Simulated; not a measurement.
## A series of single points on Ir

System: Ir (2 atoms in the cell).
Method: DFT PBE, scalar-relativistic, plane waves, PAW, no spin polarisation.

The 7 runs differ only in the geometry, by a shift of atoms along one path in a fixed cell. The shift s is measured from run 4: Ir1 moves along the Cartesian direction (−0.58, −0.58, 0.58), and Ir2 with it in fixed proportion. The structure derives from an entry of the Crystallography Open Database.

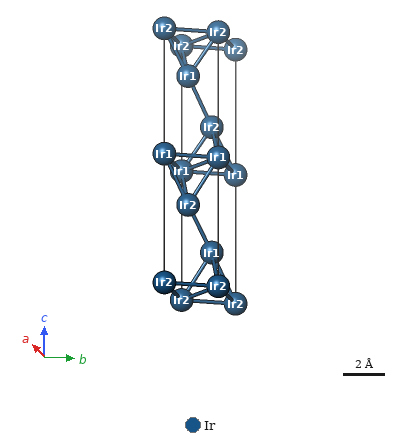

Figure 1. The structure of run 4 (ball-and-stick view of the cell 3 times as large as that of the calculation, set on its symmetry axes, seen at an oblique angle; atoms are numbered from 1 in the order of the input). An atom can appear more than once, as a periodic image.

## Input of run 4
```yaml
crystal:
  lattice:
    - [0.0, -1.9197, -1.9197]
    - [-1.9197, 0.0, -1.9197]
    - [1.9197, 1.9197, -3.8394]
  atoms:
    - { symbol: Ir, position: [0.5033813494, 0.5033813494, 0.4898496791] }
    - { symbol: Ir, position: [-0.0033813494, -0.0033813494, 0.0101503209] }
basis:
  ecutwfc: 420
kpoints:
  mp_grid: { grid: [24, 24, 20] }
hamiltonian:
  xc: pbe
scf:
  occupations: { method: gaussian, width: 0.15 }
output:
  forces: true
  stress: true
  eigenvalues: true
```

Command:
```bash
dft run input.yaml --threads 2 --pin off --max-ram 5120MiB --backend cpu --events-out ev --progress --plain --runs-dir out
```

Run 6 differs from it as follows:
```diff
-    - { symbol: Ir, position: [0.5033813494, 0.5033813494, 0.4898496791] }
-    - { symbol: Ir, position: [-0.0033813494, -0.0033813494, 0.0101503209] }
+    - { symbol: Ir, position: [0.5067626988, 0.5067626988, 0.4796993581] }
+    - { symbol: Ir, position: [-0.0067626988, -0.0067626988, 0.0203006419] }
```

## Results, with one run withheld

| run | shift s of Ir1 (Å) | free energy per atom, from the lowest run given (meV) | pressure (GPa) | force along the path (eV/Å) |
| --- | --- | --- | --- | --- |
| 1 | −0.1650 | 208.10 | 21.28 | 7.657 |
| 2 | −0.1050 | 40.45 | 12.08 | 3.621 |
| 3 | −0.0150 | 0.00 | 9.81 | −1.786 |
| 4 | 0.0000 | 16.79 | 10.76 | −2.693 |
| 5 | 0.0300 | 71.17 | 13.79 | −4.576 |
| 6 | 0.0450 | ? | ? | ? |
| 7 | 0.0600 | 154.71 | 18.38 | −6.588 |

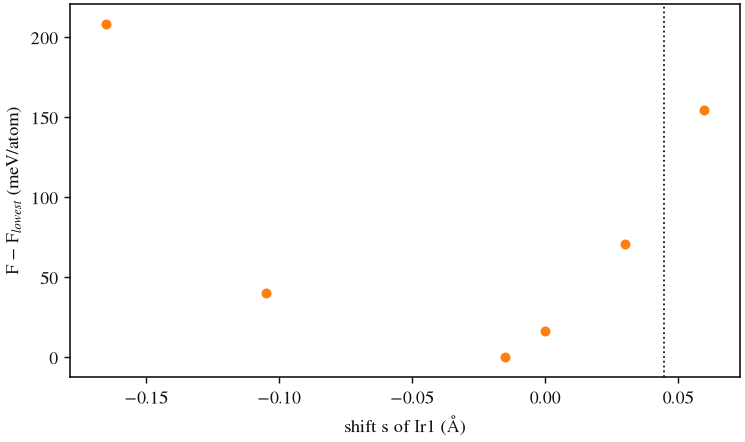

Figure 2. Free energy per atom of the runs given; the dotted line marks run 6.

What should run 6 give?

A cubic polynomial in the coordinate, fitted to the 6 runs given, misses them by at most 0.78 meV per atom. With x = s + 0.0325, it reads F = −12.086 + 390.01 x + 15339 x² − 1075 x³ (meV per atom). At run 6 it gives 109.77 meV per atom, and the run itself gives 109.17. The slope of the fit gives a force −dF/ds of −5.496 eV/Å along the path (summed over the atoms that move), and the printed forces give −5.563 eV/Å. The fit has its minimum at s = −0.0452 Å. The fit misses that run by 0.60 meV per atom.

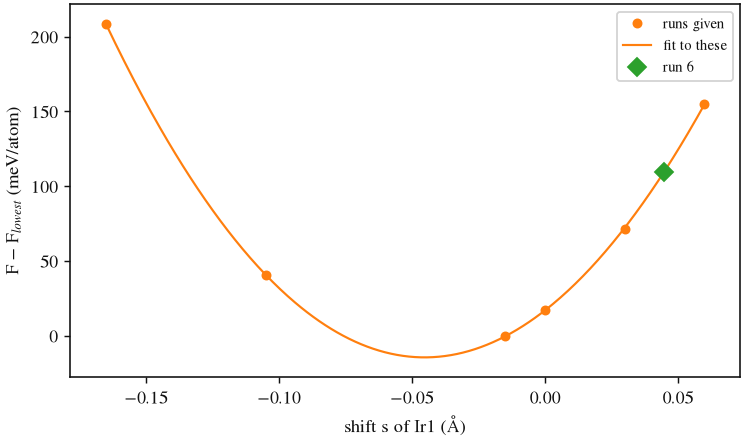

Figure 3. The fit and the withheld run.

## Output, shortened to warnings, some set-up lines, iterations and results (run 6)
```
Warning: the atoms were moved onto the symmetric positions of the space group found under crystal.symmetry.tolerance 1.0e-5 (fractional; no operation is sought that the atoms, as they stand in a round, miss by more than twice it, and no atom is moved by as much as it), and the run uses the moved positions. Before a round's move an operation carried an atom to 3.41e-5 Å from where it should land, …
Warning: crystal.symmetry: narrowed to the stabiliser of the k-point mesh — unitary ops 12 → 4; excluded 8 operations that carry a point of the 24×24×20 mesh (shift [0, 0, 0]) off the mesh (the run samples exactly the mesh kpoints.mp_grid names, as under crystal.symmetry.detect: false, and its converged state has the mesh's symmetry, not the crystal's; ε∞, the Born charges and the force constants …
Basis set: ecut = 420 eV, 555 PW (Γ), exchange–correlation on 40×40×64 points (8 copies of the dense FFT grid, shifted against one another)
Symmetry: 4 space group operations
k-points: 3014 of 11520
Initial density: superposition of atomic densities (neutral atoms: chi_scale 0, normalization atom), corrected by the library's trained network
[...]
SCF iter   1: F=—  HF=-23870.361894 eV  |F-HF|=—  |Δ(HF+E_count)|=         —  Δρ=5.26e-3  dr2=3.42e-3  ethr=1.77e-3  ⟨swp⟩=4.5  Hψ=238497  notcnv=0
SCF iter   2: F=—  HF=-23870.364239 eV  |F-HF|=—  |Δ(HF+E_count)|=   2.35e-3  Δρ=3.09e-3  dr2=1.29e-3  ethr=1.01e-5  ⟨swp⟩=2.0  Hψ=111003  notcnv=0
SCF iter   3: F=—  HF=-23870.364845 eV  |F-HF|=—  |Δ(HF+E_count)|=   6.06e-4  Δρ=2.34e-4  dr2=5.73e-6  ethr=3.79e-6  ⟨swp⟩=2.0  Hψ=90196  notcnv=0
SCF iter   4: F=—  HF=-23870.364850 eV  |F-HF|=—  |Δ(HF+E_count)|=   4.94e-6  Δρ=7.58e-5  dr2=1.00e-6  ethr=1.69e-8  ⟨swp⟩=2.0  Hψ=90908  notcnv=0
SCF iter   5: F=—  HF=-23870.364850 eV  |F-HF|=—  |Δ(HF+E_count)|=   2.18e-7  Δρ=2.07e-5  dr2=2.86e-7  ethr=2.94e-9  ⟨swp⟩=2.0  Hψ=92071  notcnv=0
SCF iter   6: F=-23870.364850 eV  HF=-23870.364850 eV  |F-HF|=1.32e-8  |Δ(HF+E_count)|=   6.07e-8  Δρ=7.70e-6  dr2=1.93e-8  ethr=2.94e-10  ⟨swp⟩=4.2  Hψ=209069  notcnv=0
SCF 1 converged in 6 iterations: F = -23870.364850 eV  dr2 = 1.93e-8
SCF converged after 6 iterations
Free energy (F): -23870.364850 eV
Harris-Foulkes:  -23870.364850 eV  (|F-HF|=1.32e-8)
Internal energy: -23870.343558 eV  (E = F + TS)
E sigma→0 (E₀):  -23870.354204 eV
Entropy (-TS):   -0.021292 eV (-10.646 meV/atom)
Fermi energy:    25.885277 eV
--- Per-component energies (eV) ---
  E_band       = -166.168503
  E_kinetic    = 1248.481368
  E_local      = -2181.433240  (includes V_loc(G=0)·N_el)
  E_nonlocal   = 145.508854
  E_hartree    = 843.422626
  E_xc         = -536.885559
  E_vxc        = -601.482448  (∫ρ·V_xc dr)
  E_paw        = -18447.094518  (= ΣΔE_a)
  E_vpaw       = -464.086277  (= ΣTr[D̂ρ^β])
  E_aug_tail   = 0.000128  (compensation charges beyond the density's cutoff)
  E_ewald      = -4942.343218
  E_smearing   = -0.021292  (= −TS)
  E_closure    = 0.000000  (closes the sum)
  Σ components = -23870.364850   (vs F -23870.364850, Δ=0.00e0)
--- Forces (eV/Å), atoms counted from 1 ---
  atom   1  Ir     1.60598608     1.60598608    -1.60612094
  atom   2  Ir    -1.60598608    -1.60598608     1.60612094
  max |Σ_I F_I| component: 2.22e-16 eV/Å
--- Stress (GPa, compression-positive) ---
       15.891372       2.202161      -2.201019
        2.202161      15.891372      -2.201019
       -2.201019      -2.201019      15.885261
  P = ⅓ Tr σ = 15.8893 GPa (158.893 kbar)
```

Warnings of the run: the structure was made exactly symmetric; the k-point mesh lowers the symmetry that the run can use. Spin–orbit coupling is left out, which matters for Ir.

Time and hardware: 7 timed runs behind this (PBE single point; inputs of 2 atoms) took 38 to 60 s of wall time each (median 48 s), on 2 threads of Intel Xeon at 2.7 GHz. The hosts were shared with other jobs. The program was a development build.
